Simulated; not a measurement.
Input

```
crystal:
  lattice:
    - [1.8026697261, -2.0662876276, 0.0]
    - [1.8026697261, 2.0662876276, 0.0]
    - [0.0, 0.0, 3.7927044821]
  atoms:
    - { symbol: Ti, position: [0.5, 0.5, 0.0] }
    - { symbol: Si, position: [0.0, 0.0, 0.5] }
basis:
  ecutwfc: 420
kpoints:
  mp_grid: { grid: [24, 24, 18] }
hamiltonian:
  xc: pbesol
scf:
  occupations: { method: gaussian, width: 0.15 }
output:
  forces: true
  stress: true
  eigenvalues: true
  write_density: true
  write_potential: true
  elf: true
  volumetric_format: npy
```

Run with:

```sh
dft run input.yaml --threads 1 --pin off --max-ram 2560MiB --backend cpu --events-out ev --progress --plain --runs-dir out
```

Below, planes, directions and counts refer to the conventional cell (a = 3.61 Å, b = 4.13 Å, c = 3.79 Å, α = 90.00°, β = 90.00°, γ = 90.00°).

Space group Cmmm; a cell that goes back to a database of computed crystals (as listed there, or changed since), not necessarily the ambient phase; computed without spin polarisation.

Computed with an electronic-structure code, DFT PBEsol, scalar-relativistic, plane waves, PAW.

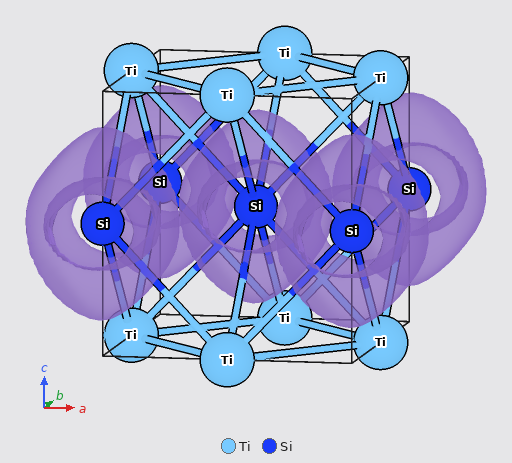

TiSi. Isosurface of the electron localisation function at 0.65 (purple), seen slightly off an axis. Only the valence region is drawn (cores and ρ < 0.01 e/Å³ removed). Sticks mark near contacts.

In a PAW calculation such maps are meaningful between the atoms, not at the nuclei.

Describe the localisation domains.

The surface consists of two regions wrapped around Si (the valence shell of each), counted in one cell of 4 atoms. Regions shared between cells count once. Profiles from the grid: Ti–Si (2.62 Å): the ELF peaks at about 0.75 in the valence shell of Si, 0.9 Å from its nucleus, and is about 0.40 at the midpoint. Ti–Ti (2.74 Å): the ELF is about 0.30 at the midpoint.

Timing: the PBEsol single point behind this (2 atoms in its input) took 35 s on one thread of AMD EPYC 7R43 (Zen 3), with a peak memory of 0.81 GiB. The host was shared, so the time is rough. The program was a development build.
